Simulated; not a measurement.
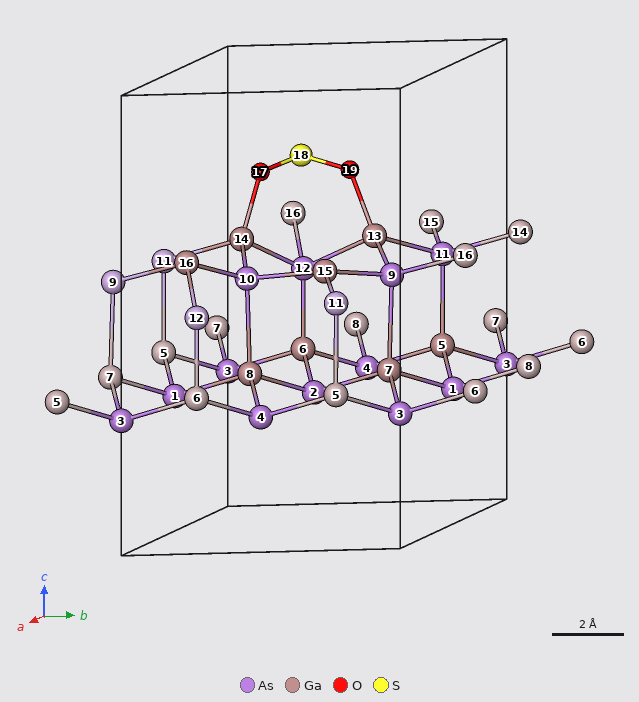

**Figure 1.** The structure as given in the input (ball-and-stick view of the cell of the calculation, with the vacuum cut short, seen slightly off an axis; neighbours outside the cell are drawn fainter; atoms are numbered from 1 in the order of the input).

## Ga8As8SO2: single-point calculation (part 1 of 2)

The run: single-point calculation of Ga8As8SO2 (slab, 19 atoms in the cell). Method and program: DFT PBE+D3(BJ), scalar-relativistic, plane waves, PAW, no spin polarisation.

The structure derives from an entry of the Crystallography Open Database. It belongs to a series of runs on one base structure; here: the whole at its places in the relaxed adsorbed structure. Figures and captions count atoms from 1; the log counts them from 0 in places.

### The program's output
```
Warning: the atoms were moved onto the symmetric positions of the space group found under crystal.symmetry.tolerance 1.0e-5 (fractional; no operation is sought that the atoms, as they stand in a round, miss by more than twice it, and no atom is moved by as much as it), and the run uses the moved positions. Before a round's move an operation carried an atom to 1.13e-4 Å from where it should land, the largest such distance. Atom 16 (counting from 0) moved farthest, by 5.66e-5 Å; the longest move in fractions of the cell, of whichever atom, is 0.91 of the tolerance, in 1 round. To run the atoms as typed, lower crystal.symmetry.tolerance until the operations that they miss are no longer found, or set crystal.symmetry.detect: false (a key that needs symmetry detection or time reversal refuses this as the deck is read). The positions used, in the order of the run's atom list: position: [0.5, 1.8178184211032667e-6, 0.3620546076]; position: [0.5, 0.500001817818421, 0.3620546076]; position: [0.0, 1.8178184210477555e-6, 0.3620546076]; position: [0.0, 0.500001817818421, 0.3620546076]; position: [0.1666666667, 0.833335151168421, 0.3991300342]; position: [0.1666666667, 0.33333515116842105, 0.3991300342]; position: [0.6666666667, 0.833335151168421, 0.3991300342]; position: [0.6666666667, 0.333335151168421, 0.3991300342]; position: [0.66499813995, 0.842449936518421, 0.52424266675]; position: [0.66499813995, 0.32255183906842105, 0.52424266675]; position: [0.1718097585, 0.835906697068421, 0.5196117084]; position: [0.1745927796, 0.33729820761842105, 0.5055695407]; position: [0.32099098205, 0.648891938968421, 0.55512156085]; position: [0.32099098205, 0.17210267871842105, 0.55512156085]; position: [0.8303762917, 0.6651899636684211, 0.541422225]; position: [0.8637698099, 0.18188672276842102, 0.5593866018]; position: [0.2318752956, 0.20546242171842105, 0.63736911115]; position: [0.108676337, 0.3043399863184211, 0.6504993428]; position: [0.2318752956, 0.526416509518421, 0.63736911115]; The lattice was moved too: crystal.lattice keeps the space group found at crystal.symmetry.tolerance 1.0e-5 only nearly: the operation that it misses by the most changes a squared length by the fraction 6.57e-12. The run uses the lattice that is a stretch of the typed one, with no rotation, onto the one that keeps every operation to a double's rounding (on a very oblique basis the stretch itself rounds by more); the deck's lattice vector that moved farthest moved by 1.32e-11 Å. To run the lattice as typed, set crystal.symmetry.detect: false, as for the atoms. crystal.lattice made exact, in Å and degrees: [[8.026712019111423, -6.595788632526184e-12, 0.0], [-4.0133560095114245, 6.951336517393404, 0.0], [0.0, 0.0, 22.0961143248]]. Pasted over the deck's crystal.lattice, beside positions in fractional coordinates, it runs the same cell (given as lengths and angles, that cell in the form's own orientation, a rigid turn of the misfit's size from the one run here, for which a checkpoint.post_process_only pass over this run's state can be refused: where this run relaxes nothing, give such a pass this deck's own crystal.lattice, as typed; behind a relaxation, as crystal.lattice, the state's own cell, identity.cell in its checkpoint.json), and a matrix so pasted ends this notice, except on a very skew basis of the lattice, where the rounding of the pasted numbers themselves can read as a misfit: the cell is then moved again, and that move is told again. The lattice as run is in this notice's lattice.as_run_ang field (Run.prep()["deck_notices"] in Python, the deck_notice line of an events file, deck_notices of dft run --dry-run=json, or deck_notices in record.json in the deck's checkpoint.write directory).
Engine: dft, x86_64-unknown-linux-gnu
Pseudopotentials: kind: paw
Pseudopotential: As, paw, valence charge 15, recommended cutoff 420 eV (normal), As.paw
Pseudopotential: Ga, paw, valence charge 13, recommended cutoff 420 eV (normal), Ga.paw
Pseudopotential: O, paw, valence charge 6, recommended cutoff 420 eV (normal), O.paw
Pseudopotential: S, paw, valence charge 6, recommended cutoff 420 eV (normal), S.paw
Functional definition: PBE
  parameter kappa = 0.804
  parameter beta = 0.06672455060314922
  exchange = pbe_x(kappa = kappa, mu = beta*pi^2/3)
  correlation = pbe_c(beta = beta)
Crystal: 19 atoms, lattice volume = 1232.883 Å³
Basis set: ecut = 420 eV, 24175 PW (Γ), exchange–correlation on 108×108×300 points (8 copies of the dense FFT grid, shifted against one another)
Bands: 146, of which v1, the nominal top of the filled ones, is band 121 counted from 1 (120 counted from 0)
Symmetry: 2 space group operations
Space group: Cm (ITA 8), of the structure as read, at distance tolerance 1.1e-4 Å
k-points: 3 of 4
Non-local potential: As, projectors of the file, l = 0: 2, l = 1: 2, l = 2: 3, l = 3: 1
Non-local potential: Ga, projectors of the file, l = 0: 2, l = 1: 2, l = 2: 3, l = 3: 1
Non-local potential: O, projectors of the file, l = 0: 2, l = 1: 2, l = 2: 1
Non-local potential: S, projectors of the file, l = 0: 2, l = 1: 2, l = 2: 2
PAW form: soft (Blöchl's): semilocal exchange-correlation on the pseudo side does not see the compensation charge
PAW one-centre angular grid: As, 590 points (default); XC on 64 Gauss nodes
PAW one-centre angular grid: Ga, 590 points (default); XC on 64 Gauss nodes
PAW one-centre angular grid: O, 110 points (default); XC on 64 Gauss nodes
PAW one-centre angular grid: S, 110 points (default); XC on 64 Gauss nodes
Initial density: superposition of atomic densities (neutral atoms: chi_scale 0, normalization atom), corrected by the library's trained network
Initial wavefunctions: pseudopotential atomic-orbital guess
Functional: x = pbe(κ = 0.804, μ = 0.2195149727645171), c = pbe(β = 0.06672455060314922)
SCF iter   1: F=—  HF=-71152.674070 eV  |F-HF|=—  |Δ(HF+E_count)|=         —  Δρ=3.05e-3  dr2=7.69e-1  ethr=1.77e-3  p=0.286 e·Å  D=4.19e-2 V/Å  ΔV_dip=-0.93 eV  dr2_dipole=2.57e-1  V_vac-E_F(+/−)=4.81/5.74 eV  ⟨swp⟩=6.0  Hψ=1739  notcnv=0  defer=29
efield: sawtooth ramp at fractional position 0.9863 (placed from the atoms, in the widest stretch of the axis that holds none; the zero of the levels goes with the place), width 0.0400; the density the first Hamiltonian is built on has a dipole p = 0.286 e·Å; the dipole correction subtracts the counter field D = 4.19e-2 V/Å, which shifts the + side's vacuum level by -0.93 eV against the − side's; the planar-averaged density in the ramp window peaks in size at 1.9e-5 e/Å³
preconditioner: auto → LDOS  [metal: Δε(μ)=0.019 eV  Ē_g=13.685 eV  σ=0.050 eV  W_gap=0.21  n_scr=188 (ndim 8)  ℏωp=13.4 eV  f_vac=0.630  D(μ)=23.48/eV (n_scr^D=138)  β→1.0]
SCF iter   2: F=—  HF=-71152.625877 eV  |F-HF|=—  |Δ(HF+E_count)|=   4.82e-2  Δρ=1.86e-3  dr2=2.68e-1  ethr=3.18e-4  p=0.261 e·Å  D=3.83e-2 V/Å  ΔV_dip=-0.85 eV  dr2_dipole=8.62e-2  V_vac-E_F(+/−)=4.96/5.80 eV  ⟨swp⟩=2.0  Hψ=524  notcnv=0  defer=54
SCF iter   3: F=—  HF=-71152.619854 eV  |F-HF|=—  |Δ(HF+E_count)|=   6.02e-3  Δρ=1.36e-3  dr2=9.04e-2  ethr=1.11e-4  p=0.229 e·Å  D=3.36e-2 V/Å  ΔV_dip=-0.74 eV  dr2_dipole=2.29e-2  V_vac-E_F(+/−)=5.06/5.80 eV  ⟨swp⟩=2.0  Hψ=582  notcnv=0  defer=54
SCF iter   4: F=—  HF=-71152.609793 eV  |F-HF|=—  |Δ(HF+E_count)|=   1.01e-2  Δρ=6.66e-4  dr2=1.63e-2  ethr=3.73e-5  p=0.209 e·Å  D=3.06e-2 V/Å  ΔV_dip=-0.68 eV  dr2_dipole=1.78e-3  V_vac-E_F(+/−)=5.13/5.81 eV  ⟨swp⟩=2.0  Hψ=642  notcnv=0  defer=54
SCF iter   5: F=—  HF=-71152.607740 eV  |F-HF|=—  |Δ(HF+E_count)|=   2.05e-3  Δρ=3.89e-4  dr2=5.41e-3  ethr=6.72e-6  p=0.203 e·Å  D=2.98e-2 V/Å  ΔV_dip=-0.66 eV  dr2_dipole=1.88e-4  V_vac-E_F(+/−)=5.15/5.80 eV  ⟨swp⟩=2.0  Hψ=653  notcnv=0  defer=54
SCF iter   6: F=—  HF=-71152.606930 eV  |F-HF|=—  |Δ(HF+E_count)|=   8.10e-4  Δρ=2.05e-4  dr2=1.66e-3  ethr=2.24e-6  p=0.202 e·Å  D=2.96e-2 V/Å  ΔV_dip=-0.65 eV  dr2_dipole=5.84e-5  V_vac-E_F(+/−)=5.14/5.80 eV  ⟨swp⟩=2.0  Hψ=620  notcnv=0  defer=54
SCF iter   7: F=—  HF=-71152.606935 eV  |F-HF|=—  |Δ(HF+E_count)|=   5.13e-6  Δρ=9.86e-5  dr2=3.80e-4  ethr=6.85e-7  p=0.201 e·Å  D=2.95e-2 V/Å  ΔV_dip=-0.65 eV  dr2_dipole=2.19e-5  V_vac-E_F(+/−)=5.14/5.79 eV  ⟨swp⟩=2.0  Hψ=621  notcnv=0  defer=54
SCF iter   8: F=—  HF=-71152.607024 eV  |F-HF|=—  |Δ(HF+E_count)|=   8.84e-5  Δρ=5.70e-5  dr2=1.22e-4  ethr=1.57e-7  p=0.200 e·Å  D=2.94e-2 V/Å  ΔV_dip=-0.65 eV  dr2_dipole=2.79e-6  V_vac-E_F(+/−)=5.14/5.79 eV  ⟨swp⟩=2.0  Hψ=621  notcnv=0  defer=54
SCF iter   9: F=—  HF=-71152.606990 eV  |F-HF|=—  |Δ(HF+E_count)|=   3.38e-5  Δρ=3.28e-5  dr2=3.82e-5  ethr=5.04e-8  p=0.200 e·Å  D=2.93e-2 V/Å  ΔV_dip=-0.65 eV  dr2_dipole=3.37e-7  V_vac-E_F(+/−)=5.14/5.79 eV  ⟨swp⟩=2.0  Hψ=621  notcnv=0  defer=54
SCF iter  10: F=—  HF=-71152.607094 eV  |F-HF|=—  |Δ(HF+E_count)|=   1.04e-4  Δρ=1.71e-5  dr2=6.32e-6  ethr=1.58e-8  p=0.200 e·Å  D=2.93e-2 V/Å  ΔV_dip=-0.65 eV  dr2_dipole=2.87e-7  V_vac-E_F(+/−)=5.14/5.79 eV  ⟨swp⟩=2.0  Hψ=657  notcnv=0  defer=54
SCF iter  11: F=—  HF=-71152.607101 eV  |F-HF|=—  |Δ(HF+E_count)|=   7.41e-6  Δρ=7.79e-6  dr2=1.20e-6  ethr=2.61e-9  p=0.200 e·Å  D=2.93e-2 V/Å  ΔV_dip=-0.65 eV  dr2_dipole=3.19e-9  V_vac-E_F(+/−)=5.14/5.79 eV  ⟨swp⟩=2.0  Hψ=659  notcnv=0  defer=54
SCF iter  12: F=—  HF=-71152.607103 eV  |F-HF|=—  |Δ(HF+E_count)|=   1.68e-6  Δρ=3.15e-6  dr2=2.12e-7  ethr=4.96e-10  p=0.200 e·Å  D=2.93e-2 V/Å  ΔV_dip=-0.65 eV  dr2_dipole=7.27e-12  V_vac-E_F(+/−)=5.14/5.79 eV  ⟨swp⟩=2.0  Hψ=621  notcnv=0  defer=54
SCF iter  13: F=-71152.607104 eV  HF=-71152.607103 eV  |F-HF|=2.66e-7  |Δ(HF+E_count)|=   3.87e-7  Δρ=1.48e-6  dr2=5.55e-8  ethr=4.13e-11  p=0.200 e·Å  D=2.93e-2 V/Å  ΔV_dip=-0.65 eV  dr2_dipole=1.36e-9  V_vac-E_F(+/−)=5.14/5.79 eV  ⟨swp⟩=16.3  Hψ=2181  notcnv=0
SCF 1 converged in 13 iterations: F = -71152.607104 eV  dr2 = 5.55e-8
  greatest PAW one-centre occupation: 0.999 electrons in one spin orbital (limit 2), on the As atom at site 1 (counted from 0), in its partial waves of l = 2
```

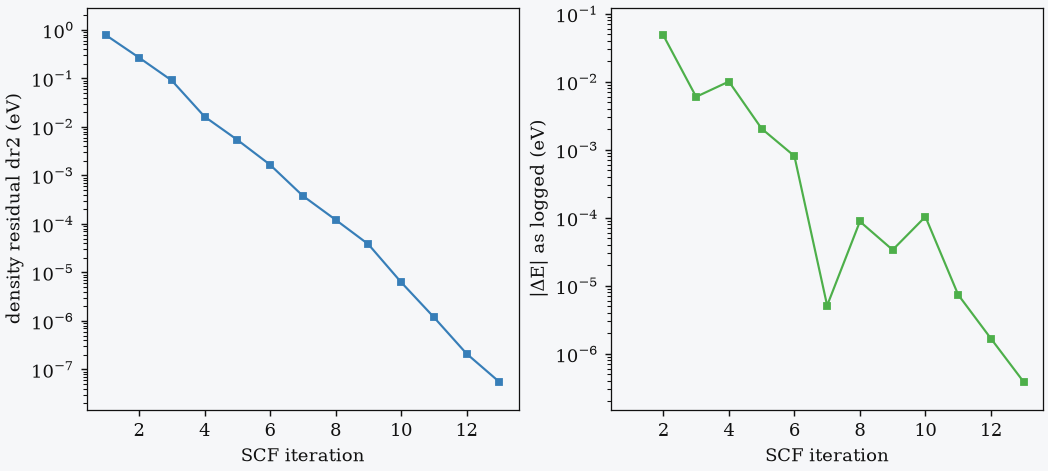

**Figure 2.** Convergence of the self-consistent field: density residual dr2 and size of the energy change against the SCF iteration. The residual falls at every step.

```
SCF converged after 13 iterations
Free energy (F): -71152.607104 eV
Harris-Foulkes:  -71152.607103 eV  (|F-HF|=2.66e-7)
Internal energy: -71152.584116 eV  (E = F + TS)
E sigma→0 (E₀):  -71152.595610 eV
Entropy (-TS):   -0.022988 eV (-1.210 meV/atom)
Fermi energy:    -1.197884 eV
Dipole field:    D = 0.029346 V/Å  (p = 0.199942 e·Å, saw-weighted, corrected)
Work function:   Φ+ = 5.1427 eV   Φ− = 5.7911 eV
Levels:          The Fermi level and band energies are counted from a zero that moves with the ramp; work functions are not
--- Per-component energies (eV) ---
  E_band       = -4677.234461
  E_kinetic    = 2196.779699
  E_local      = -196204.947849  (includes V_loc(G=0)·N_el)
  E_nonlocal   = -1844.131309
  E_hartree    = 97018.334750
  E_xc         = -1421.760300
  E_vxc        = -1360.435594  (∫ρ·V_xc dr)
  E_paw        = -31506.403624  (= ΣΔE_a)
  E_vpaw       = -1506.768323  (= ΣTr[D̂ρ^β])
  E_aug_tail   = 0.003925  (compensation charges beyond the density's cutoff)
  E_efield     = 0.002934  (sawtooth field / dipole correction)
  E_vefield    = 5.608844  (∫n·V_field dr)
  E_ewald      = 60613.274409
  E_disp       = -3.736750  (pairwise vdW)
  E_smearing   = -0.022988  (= −TS)
  E_closure    = 0.000000  (closes the sum)
  Σ components = -71152.607104   (vs F -71152.607104, Δ=0.00e0)
--- Forces (eV/Å), atoms counted from 1 ---
  atom   1  As     0.07892929     0.04556985    -0.22157784
  atom   2  As     0.11556434     0.06672110    -0.23563456
  atom   3  As     0.03259925    -0.12246244    -0.37886036
  atom   4  As    -0.08975596     0.08946300    -0.37886036
  atom   5  Ga    -0.08692893    -0.05018844     0.53509113
  atom   6  Ga    -0.07050621    -0.04070678    -0.45629821
  atom   7  Ga    -0.00699666     0.03810754     0.56784121
  atom   8  Ga     0.02950376    -0.02511306     0.56784121
  atom   9  As    -0.00028370     0.00062706     0.00156074
  atom  10  As     0.00040120    -0.00055922     0.00156074
  atom  11  As     0.00059158     0.00034155    -0.00031770
  atom  12  As    -0.00030779    -0.00017770     0.00071904
  atom  13  Ga    -0.00095510    -0.00074820     0.00108589
  atom  14  Ga    -0.00112551    -0.00045304     0.00108589
  atom  15  Ga     0.00007233     0.00004176    -0.00188122
  atom  16  Ga    -0.00173010    -0.00099887    -0.00170256
  atom  17  O      0.00307535    -0.00183517    -0.00121448
  atom  18  S     -0.00210635    -0.00121610     0.00079008
  atom  19  O     -0.00005163     0.00358092    -0.00121448
  max |Σ_I F_I| component: 1.42e-5 eV/Å
--- Band table (eV) ---
```

The PBE+D3(BJ) single point behind this (19 atoms in its input) needed 16 s (wall time) on 4 threads of Intel Xeon Platinum 8175M (Skylake/Cascade Lake), with a peak memory of 2.9 GiB. The host was shared, and the program was a development build.
